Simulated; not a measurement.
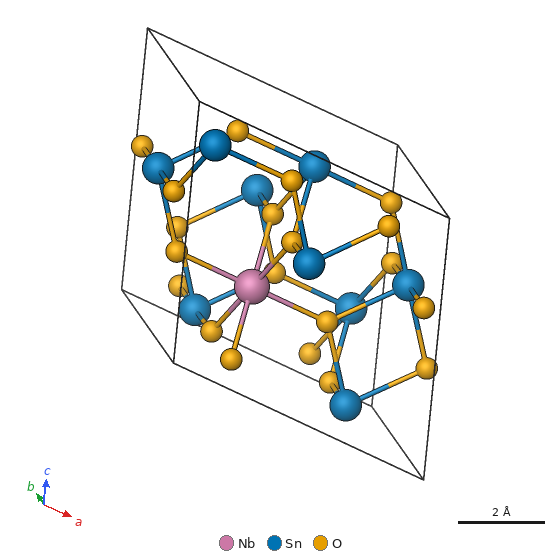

The figure gives a ball-and-stick picture of the atoms, viewed slightly off an axis. The frame is the supercell; atoms at its boundary are shown with their periodic copies. The host is SnO₂, in a cell of 24 sites, and the cell is neutral.

Q: Where does the cell differ from the host, and how?

A: Niobium on a tin site (a substitutional impurity). It is bonded to six O in a distorted octahedral arrangement at about 2.0 Å. Some metal-metal contacts may not be counted.

The calculation used an electronic-structure code, DFT PBEsol, scalar-relativistic, plane waves, PAW, with plane waves to 420 eV, the zone sampled with 3×3×3 points, Gaussian smearing of 0.02 eV, collinear spins.

Q: Does the defect leave unpaired spin?

A: Yes, a net moment of 0.9 μB per cell in this solution.

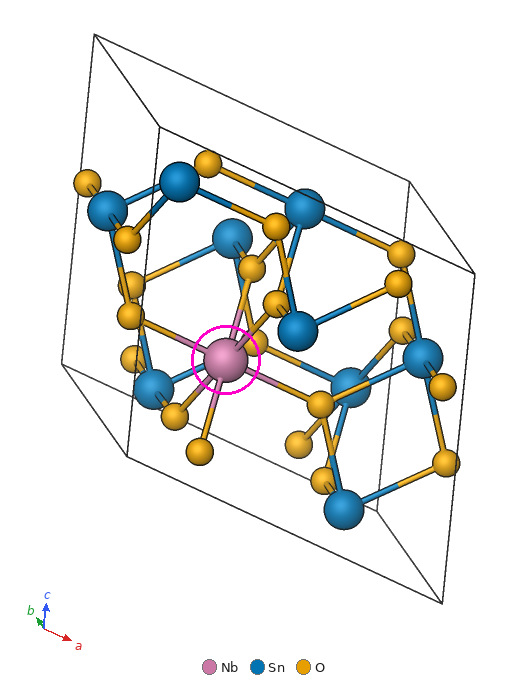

The same cell with a ring at the defect's site.

The atoms were relaxed in the host's cell with DFT PBEsol, scalar-relativistic, plane waves, PAW.

The PBEsol relaxation behind this (24 atoms in its input) needed 42 s on 8 threads of Arm Neoverse V1, with a peak memory of 1.7 GiB. The command was `dft run input.yaml --threads 8 --pin off --max-ram 16384MiB --backend cpu --events-out ev --progress --plain --runs-dir out`. The machine was shared with other jobs. The program was a development build.
